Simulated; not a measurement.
Input file:

```
crystal:
  lattice:
    - [2.8394492409, 0.0, 0.0]
    - [-1.4197246205, 2.4590351754, 0.0]
    - [0.0, 0.0, 27.7206091123]
  atoms:
    - { symbol: Al, position: [0.0, 0.0, 0.0] }
    - { symbol: Al, position: [0.3333333333, 0.6666666667, 0.0839849599] }
    - { symbol: Al, position: [0.6666666667, 0.3333333333, 0.1669322058] }
    - { symbol: Al, position: [0.0, 0.0, 0.25] }
    - { symbol: Al, position: [0.3333333333, 0.6666666667, 0.3330677942] }
    - { symbol: Al, position: [0.6666666667, 0.3333333333, 0.4160150401] }
    - { symbol: Al, position: [0.3333333333, 0.6666666667, 0.9160150401] }
    - { symbol: Al, position: [0.6666666667, 0.3333333333, 0.8330677942] }
    - { symbol: Al, position: [0.0, 0.0, 0.75] }
    - { symbol: Al, position: [0.3333333333, 0.6666666667, 0.6669322058] }
    - { symbol: Al, position: [0.6666666667, 0.3333333333, 0.5839849599] }
    - { symbol: Al, position: [0.0, 0.0, 0.5] }
basis:
  ecutwfc: 420
kpoints:
  mp_grid: { grid: [21, 21, 4] }
hamiltonian:
  xc: pbesol
scf:
  occupations: { method: gaussian, width: 0.1 }
output:
  forces: true
  stress: true
  eigenvalues: true
  write_density: true
  write_potential: true
  elf: true
  volumetric_format: npy
```

Launched as:

```sh
dft run input.yaml --threads 4 --pin off --max-ram 12288MiB --backend cpu --events-out ev --progress --plain --runs-dir out
```

Method: DFT PBEsol, scalar-relativistic, plane waves, PAW.

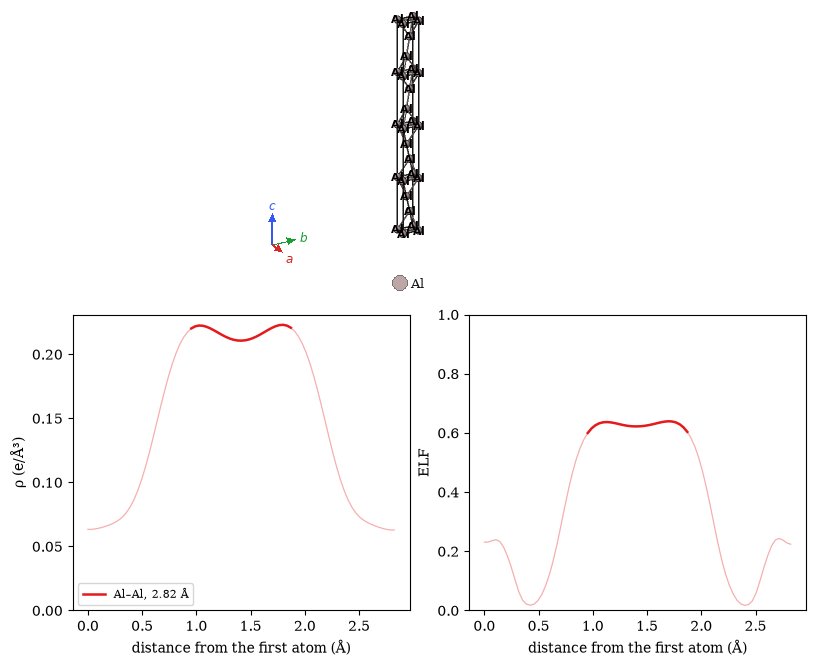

Al (interface cell). Valence pseudo-density and electron localisation function along straight lines between neighbouring atoms. Thin, pale parts lie inside the atomic spheres. The structure is drawn too.

Core electrons are frozen (PAW), and the valence fields are smoothed inside the atomic spheres.

Question: What can be read from the curves?

Answer: Al–Al (2.82 Å): ρ at the midpoint is about 0.21 e/Å³; the ELF peaks at about 0.65 between the atoms.

Time and hardware: a run of the PBEsol single point behind this (12 atoms in its input) needed 14 s of wall time on 4 threads of Arm Neoverse V1, with a peak memory of 0.92 GiB. The host was shared, so the time is rough. The program was a development build.
